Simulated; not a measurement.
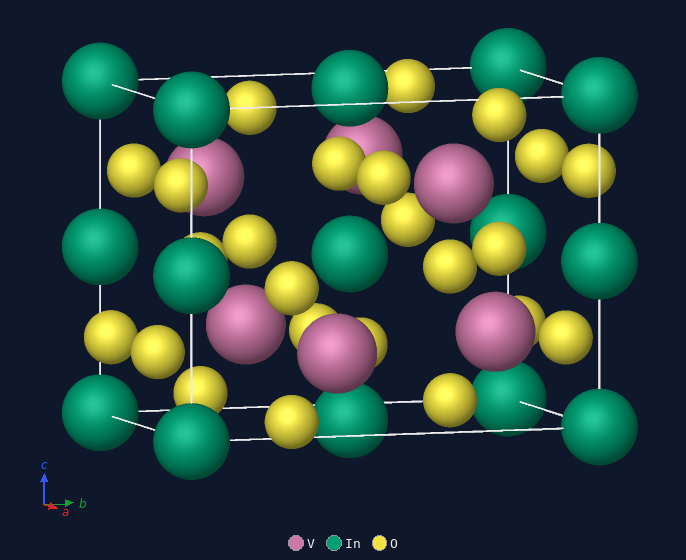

This spheres-only model is shown slightly off an axis. The conventional unit cell is drawn as a box.

VInO4, space group Cmcm (No. 63), a = 5.79 Å, b = 8.70 Å, c = 6.74 Å, α = 90.00°, β = 90.00°, γ = 90.00°.

Computational set-up: DFT, PBE, plane waves, PAW, wavefunction cutoff 420 eV, k-points about 0.24 Å⁻¹ apart, Fermi-Dirac smearing of 0.02 eV, no spin polarisation.

Q: What does the calculation say: metal or gapped?

A: An insulator at this level, with a gap of 3.00 eV, indirect; the smallest direct gap is 3.04 eV.

Provenance: a structure listed in the Materials Project. What is shown is the relaxed result from DFT, PBE, plane waves, PAW.

Cost: the PBE relaxation behind this (12 atoms in its input) took 16 s of wall time on one NVIDIA H100 GPU, with 2 threads of AMD EPYC 7R13 (Zen 3). The host was shared, and the program was a development build.
